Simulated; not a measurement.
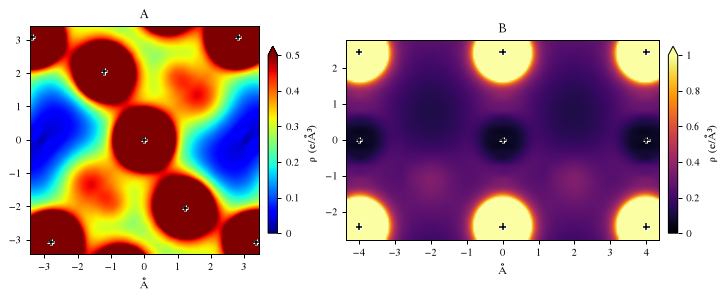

The valence electron density of 2 systems, each on a plane through atoms (crosses mark nuclei in the plane).

These are results of DFT PBEsol, scalar-relativistic, plane waves, PAW, not measurements.

System 1: FeGe, the (111) plane of the conventional cell. Space group P6/mmm; a structure from a database of computed crystals, not necessarily the ambient phase; changed on purpose from its base cell (volume × 0.94, shape and atoms relaxed); computed pressure about 12 GPa in this cell; spin-polarised.

```
Fe Ge
1.0
     4.81232    0.00000    0.00000
    -2.40616    4.16760    0.00000
     0.00000    0.00000    3.87266
Fe Ge
3 3
Direct
  0.50000 0.00000 0.00000
  0.50000 0.50000 0.00000
  0.00000 0.50000 0.00000
  0.00000 0.00000 0.00000
  0.33333 0.66667 0.50000
  0.66667 0.33333 0.50000
```

System 2: Al3Ni2, the (100) plane of the conventional cell. Space group P-3m1; a cell that goes back to a database of computed crystals (as listed there, or changed since), not necessarily the ambient phase; computed without spin polarisation.

```xyz
5
Lattice="4.0031 0.0000 0.0000 -2.0016 3.4668 0.0000 0.0000 0.0000 4.8595" Properties=species:S:1:pos:R:3 pbc="T T T"
Al    0.0000    0.0000    0.0000
Al    0.0000    2.3112    3.1479
Al    2.0016    1.1556    1.7116
Ni    0.0000    2.3112    0.7074
Ni    2.0016    1.1556    4.1521
```

Match each panel to its system.

Panel A is system 1, FeGe: the plane holds Fe and Ge. Fe–Ge (2.38 Å): ρ is about 0.46 e/Å³ halfway. Panel B is system 2, Al3Ni2: the plane holds Al and Ni. Al–Ni (2.42 Å): ρ at the midpoint is about 0.34 e/Å³.

Wall-clock times: PBEsol cell relaxation (5 atoms), 57 s on one thread of Arm Neoverse V2; PBEsol fixed-volume relaxation (6 atoms), 89 s on 2 threads of Intel Xeon 6975P-C (Granite Rapids). Launch command of the longer: `dft run input.yaml --threads 2 --pin off --max-ram 5120MiB --backend cpu --events-out ev --progress --plain --runs-dir out`. Each time covers all that its run computed. The hosts were shared, and the program was a development build.
